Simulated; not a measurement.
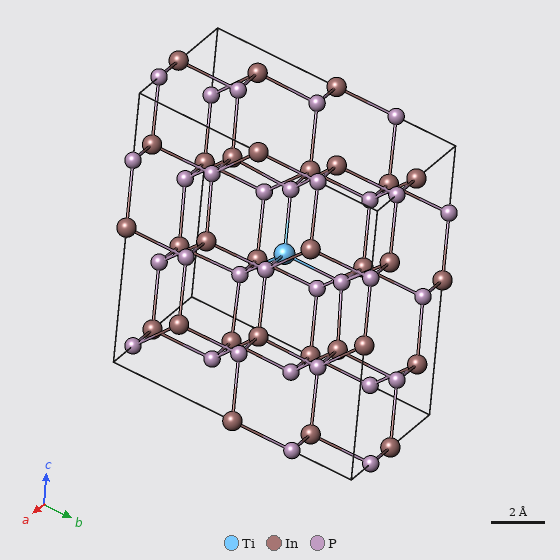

This ball-and-stick model is shown slightly off an axis. Atoms at the boundary of the supercell (the box) are drawn once for each face, edge or corner they touch. The host is InP, in a cell of 32 sites, and the cell carries a charge of -1.

### Spot the defect.

Titanium on an indium site (a substitutional impurity). It is bonded to four P in a tetrahedral arrangement at about 2.5 Å.

Calculation details: DFT PBE, scalar-relativistic, plane waves, PAW; plane waves up to 420 eV, a 2×2×2 grid in reciprocal space, Gaussian smearing of 0.02 eV, collinear spins.

### Does the defect carry a magnetic moment?

Yes, a net moment of 2.0 μB per cell in this solution.

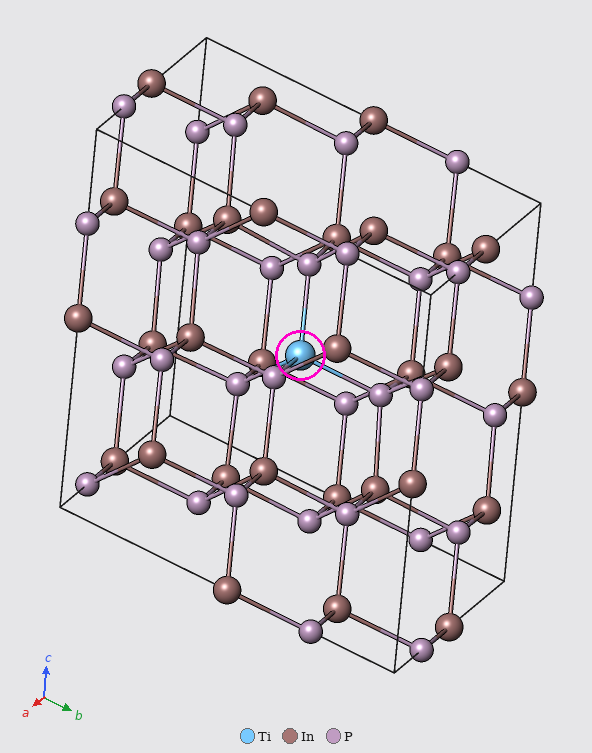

The same cell with a ring at the defect's site.

The atoms were relaxed in the host's cell with the program, DFT PBE, scalar-relativistic, plane waves, PAW.

The PBE relaxation behind this (32 atoms in its input) took 2.1 min (wall time) on 4 threads of Arm Neoverse V1, with a peak memory of 3.2 GiB. The machine was shared with other jobs. The program was a development build.
